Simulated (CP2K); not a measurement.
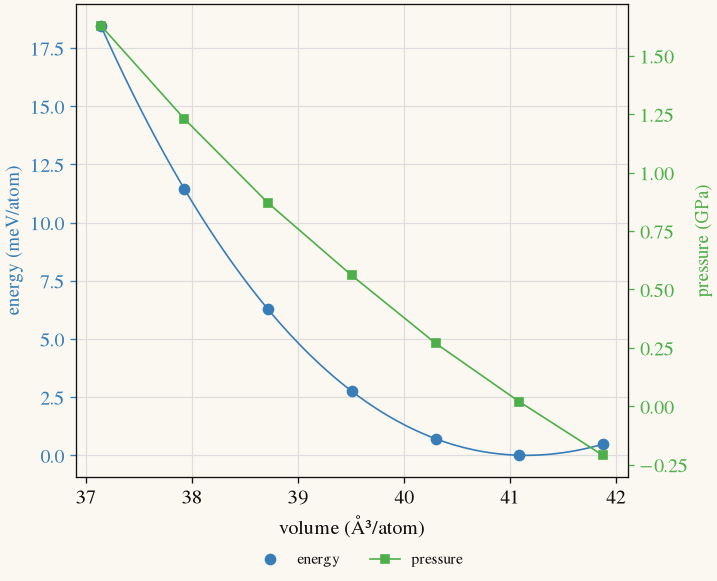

The picture above shows the energy and pressure against volume for KI, space group Pm-3m (No. 221).

Cell as given: a = 4.291 Å, b = 4.291 Å, c = 4.291 Å, α = 90.00°, β = 90.00°, γ = 90.00°; 2 atoms.

Method: DFT in Gaussian orbitals with a plane-wave density, no spin polarisation; energies at scaled volumes of the given cell, shape and fractions fixed, counted from the fit's minimum, third-order Birch-Murnaghan fit (CP2K 2026.2). Level: PBE.

| setting | value |
| --- | --- |
| k mesh | 6×6×6 |
| occupations | Fermi–Dirac |
| smearing width | 0.05 eV |
| potentials | GTH PBE with UZH TZVP basis |
| density cutoff | 6123 eV |
| program settings | ngrids 4, basis sets I TZVP-MOLOPT-PBE-GTH-q7, basis sets K TZVP-MOLOPT-PBE-GTH-q9, cutoff ry 450 Ry, rel cutoff ry 60 Ry |

Give the values behind the plot as a table.

```csv
volume (Å³/atom),energy (meV/atom),pressure (GPa)
37.14,18.47,1.63
37.93,11.44,1.23
38.72,6.27,0.87
39.51,2.75,0.56
40.30,0.72,0.27
41.09,0.00,0.02
41.88,0.48,-0.21
```

Timing: the PBE equation of state behind this (2 atoms in its input) needed 3.3 min of wall time on one thread of Intel Xeon Platinum 8259CL (Skylake/Cascade Lake). The host was shared with other jobs.
